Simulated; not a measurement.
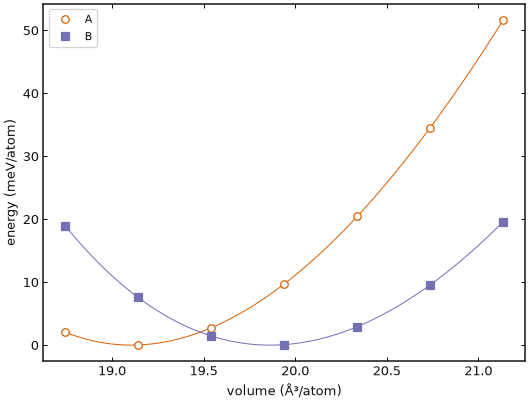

The figure compares two calculations of the energy against volume, each curve from its own zero. The first is for PbO, space group P4/nmm (No. 129).

The cell holds 4 atoms.

Calculation: all-electron LAPW DFT, no spin polarisation; energies at scaled volumes of the given cell, shape and fractions fixed, counted from the fit's minimum, third-order Birch-Murnaghan fit. Level: LDA.

```json
{"setting": "k mesh", "value": "7×7×6"}
{"setting": "occupations", "value": "Fermi–Dirac"}
{"setting": "smearing width", "value": "0.05 eV"}
{"setting": "potentials", "value": "all electron LAPW, scalar relativistic"}
{"setting": "program settings", "value": "basis error eV/atom 0.002"}
```

In the second, the level changes from LDA to r2SCAN.

> Which of A and B is the second calculation, and what did the change do?

B. The equilibrium volume rises from 19.11 to 19.86 Å³/atom (+3.9 %) and the bulk modulus falls from 92.5 to 86.5 GPa (−6.5 %).

For both, limits of the calculation: spin-orbit coupling left out, heavy elements; the atomic fractions, and in a volume scan the shape, are frozen while scaling, which makes layered, chain and framework solids too stiff.

V0 and the bulk modulus come from third-order Birch–Murnaghan fits.

Wall times with 4 atoms in the input: LDA equation of state, 6.1 min; r2SCAN equation of state, 7.4 min. They ran on 2 threads of AMD EPYC 7R43 (Zen 3). The times give a sense of scale, and aren't a controlled comparison. The hosts were shared, so the times are rough. The program was a development build.
